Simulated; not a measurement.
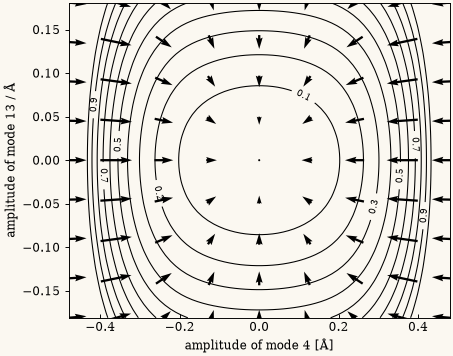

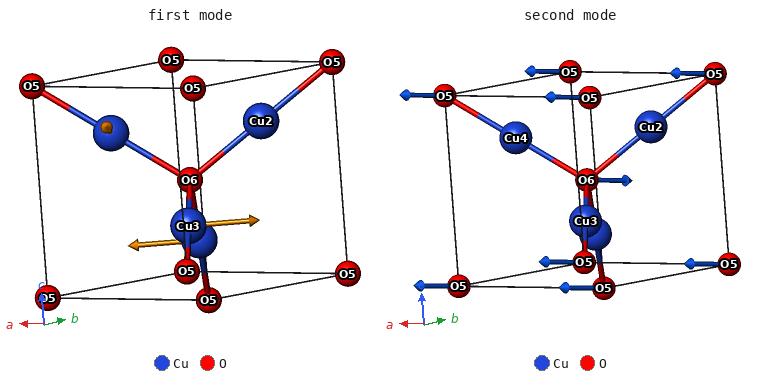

Energy landscape of Cu₂O (Pn-3m, No. 224; 6 atoms in the cell). The energy is mapped over two normal modes frozen in (zone-centre modes of the 6-atom cell of this scan). First axis: amplitude of mode 4 (65 cm⁻¹), largest displacement. Second axis: amplitude of mode 13 (482 cm⁻¹), largest displacement. Nothing is relaxed (the cell and all other modes fixed). Grid: 9 × 9 points; 41 points were computed and 40 follow by symmetry. Points are written as (first, second). Energies: eV per cell, counted from the lowest grid point. The band gap closes in part of the range. All numbers below come from DFT PBE+U, scalar-relativistic, plane waves, PAW. Settings: cutoff 520 eV, k-mesh 6×6×6, gaussian smearing 0.05 eV, U_eff Cu 4 eV, no spin polarisation.

Drawn: contour lines labelled in eV (none above 1), arrows along the force (downhill), their lengths compressed. Between grid points the surface is interpolated. The second picture is the structure at the lowest point

Q: What does the map say about the system?

A: The lowest grid point is at (0.00 Å, 0.000 Å). No other kind of well shows on this grid. The highest grid point, (−0.48 Å, −0.181 Å), lies 1.89 eV above the lowest.

The values on the grid:

```csv
"second ↓, first →",−0.48,−0.36,−0.24,−0.12,0.00,0.12,0.24,0.36,0.48
0.181,1.89,0.90,0.57,0.47,0.44,0.47,0.57,0.90,1.89
0.136,1.74,0.73,0.39,0.28,0.25,0.28,0.39,0.73,1.74
0.090,1.64,0.61,0.26,0.14,0.11,0.14,0.26,0.61,1.64
0.045,1.58,0.54,0.18,0.06,0.03,0.06,0.18,0.54,1.58
0.000,1.56,0.52,0.16,0.03,0.00,0.03,0.16,0.52,1.56
−0.045,1.58,0.54,0.18,0.06,0.03,0.06,0.18,0.54,1.58
−0.090,1.64,0.61,0.26,0.14,0.11,0.14,0.26,0.61,1.64
−0.136,1.74,0.73,0.39,0.28,0.25,0.28,0.39,0.73,1.74
−0.181,1.89,0.90,0.57,0.47,0.44,0.47,0.57,0.90,1.89
```

Time for the 41 points that were run: 22 min on 4 threads of Arm Neoverse N1, with other jobs on the host.

PAW datasets: the set soft_1.
